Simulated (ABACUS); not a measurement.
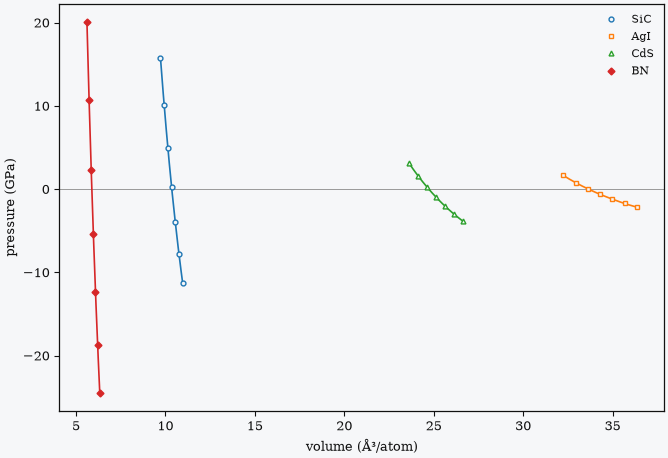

The plot gives the computed pressure against volume, with one curve for each compound, for AgI, BN, CdS and SiC (all in space group P6_3mc (No. 186)).

Calculation (ABACUS 3.10.1): DFT in plane waves or numerical atomic orbitals with pseudopotentials, no spin polarisation; energies at scaled volumes of the given cell, shape and fractions fixed, counted from the fit's minimum, third-order Birch-Murnaghan fit. Level: PBEsol.

- occupations: Fermi–Dirac
- smearing width: 0.05 eV
- potentials: PseudoDojo NC SR 0.4.1 PBEsol standard

Settings that differ: SiC: density cutoff 4460 eV, wave cutoff 1120 eV, k mesh 10×10×5; AgI: density cutoff 4460 eV, wave cutoff 1120 eV, k mesh 7×7×4; CdS: density cutoff 5610 eV, wave cutoff 1400 eV, k mesh 7×7×4; BN: density cutoff 4570 eV, wave cutoff 1140 eV, k mesh 12×12×6.

### Order the curves by fitted equilibrium volume, smallest first.

BN 5.885, SiC 10.359, CdS 24.736, AgI 33.695 Å³/atom.

### Order the curves by fitted bulk modulus, smallest first.

AgI 34.0, CdS 61.2, SiC 220.9, BN 385.4 GPa.

Caveats: the atomic fractions, and in a volume scan the shape, are frozen while scaling, which makes layered, chain and framework solids too stiff.

The computed values:

SiC:
| volume (Å³/atom) | pressure (GPa) |
| --- | --- |
| 9.72 | 15.81 |
| 9.93 | 10.13 |
| 10.13 | 4.99 |
| 10.34 | 0.31 |
| 10.55 | −3.92 |
| 10.75 | −7.77 |
| 10.96 | −11.25 |

AgI:
| volume (Å³/atom) | pressure (GPa) |
| --- | --- |
| 32.24 | 1.65 |
| 32.93 | 0.79 |
| 33.62 | 0.04 |
| 34.30 | −0.62 |
| 34.99 | −1.20 |
| 35.67 | −1.72 |
| 36.36 | −2.16 |

CdS:
| volume (Å³/atom) | pressure (GPa) |
| --- | --- |
| 23.61 | 3.14 |
| 24.12 | 1.62 |
| 24.62 | 0.27 |
| 25.12 | −0.94 |
| 25.62 | −2.02 |
| 26.13 | −2.98 |
| 26.63 | −3.84 |

BN:
| volume (Å³/atom) | pressure (GPa) |
| --- | --- |
| 5.6110 | 20.05 |
| 5.7303 | 10.77 |
| 5.8497 | 2.34 |
| 5.9691 | −5.33 |
| 6.0885 | −12.31 |
| 6.2079 | −18.66 |
| 6.3273 | −24.43 |

Run times: 32 timed runs behind this (PBEsol equation of state; inputs of 4 atoms) took 7.1 s to 4.9 min of wall time each (median 35 s), on 4 MPI ranks of various Intel Xeon processors. Launch command: `OMP_NUM_THREADS=1 mpirun -np 4 abacus > log`. The hosts were shared with other jobs.
